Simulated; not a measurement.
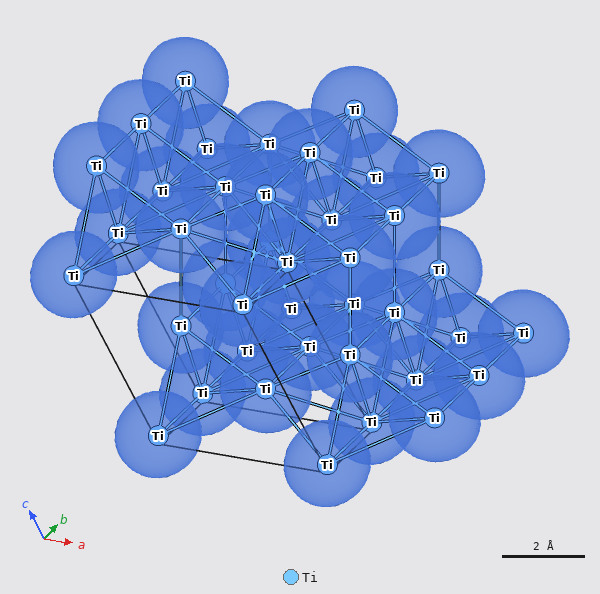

Figure 1: Ti. Isosurface of the valence charge density (pseudo) at 0.3 e/Å³ (blue), seen at an oblique angle. Sticks mark near contacts.

Space group Pm; a structure from a database of computed crystals, not necessarily the ambient phase; changed on purpose from its base cell (atom 1 (Ti) moved by (-0.200, -0.100) A along x and y); not relaxed (largest force 1.0 eV/Å); computed without spin polarisation.

Theory: DFT PBEsol, scalar-relativistic, plane waves, PAW.

Core electrons are frozen (PAW), and the valence fields are smoothed inside the atomic spheres.

**How is the density connected at this value?**

At this value the density breaks into separate islands; it holds about 80 % of the electrons treated as valence (semicore included). It bridges none of the near contacts. It is pinched off along the sampled Ti–Ti (2.61 Å), Ti–Ti (2.76 Å) and Ti–Ti (2.86 Å) contacts. On the grid the lowest density along these lines, outside the cores, is 0.23 e/Å³ (Ti–Ti, 2.61 Å), 0.24 e/Å³ (Ti–Ti, 2.76 Å) and 0.22 e/Å³ (Ti–Ti, 2.86 Å).

**Does the calculation give a band gap?**

It has no gap at the Fermi level at this level of theory.

Cost: the PBEsol single point behind this (3 atoms in its input) took 75 s of wall time on 2 threads of AMD EPYC (Zen 3), with a peak memory of 0.98 GiB. Launch command: `dft run input.yaml --threads 2 --pin off --max-ram 5120MiB --backend cpu --events-out ev --progress --plain --runs-dir out`. The host was shared, so the time is rough. The program was a development build.
